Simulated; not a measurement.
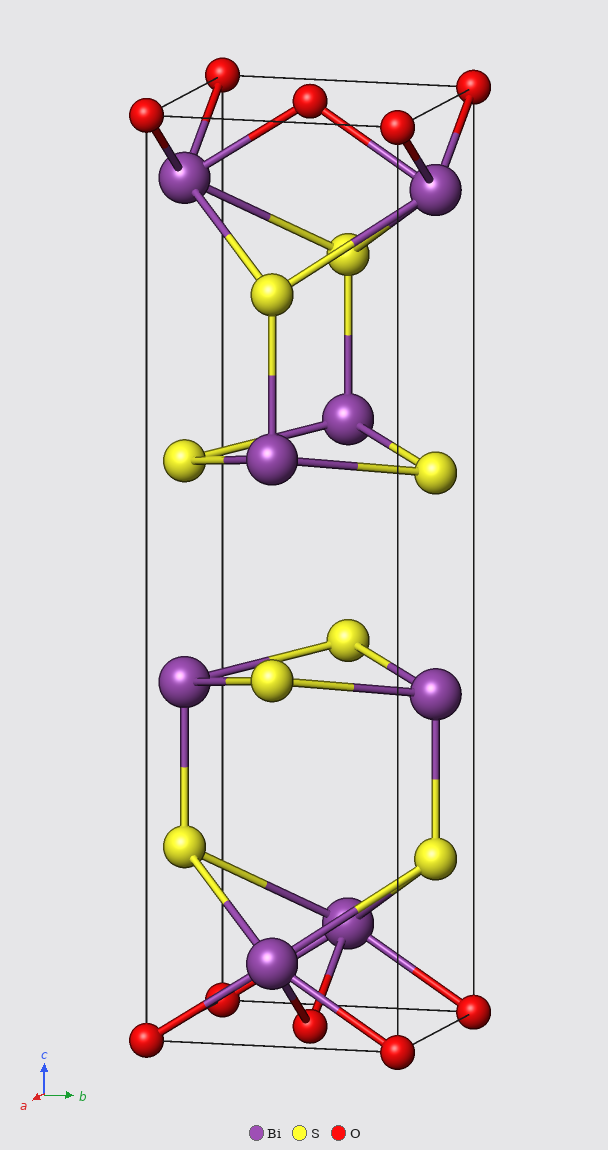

Drawn in the ball-and-stick manner and seen slightly off an axis. The conventional unit cell is outlined; an atom on or near a face, edge or corner is repeated at each equivalent position.

Cell parameters: a = 3.98 Å, b = 3.98 Å, c = 14.22 Å, α = 90.00°, β = 90.00°, γ = 90.00°.

> What composition does the cell have?

Bi$_{2}$S$_{2}$O. The cell holds 4 Bi, 4 S, 2 O, counting shared atoms by their share.

> Which space group does it belong to?

P4/nmm (No. 129), with Bi on 2c, Bi on 2c, S on 2c, S on 2c and O on 2a.

> What kind of network do the bonds form?

The bonds build Bi2S2O layers parallel to (001).

Origin of the cell: a structure listed in the Materials Project. Earlier steps of the study may have refined or changed the cell and positions. The program was used for an electronic-structure calculation on it.

Timing: the run behind this (10 atoms in its input) took 26 s of wall time on 4 threads (processor not recorded). The program was a development build.
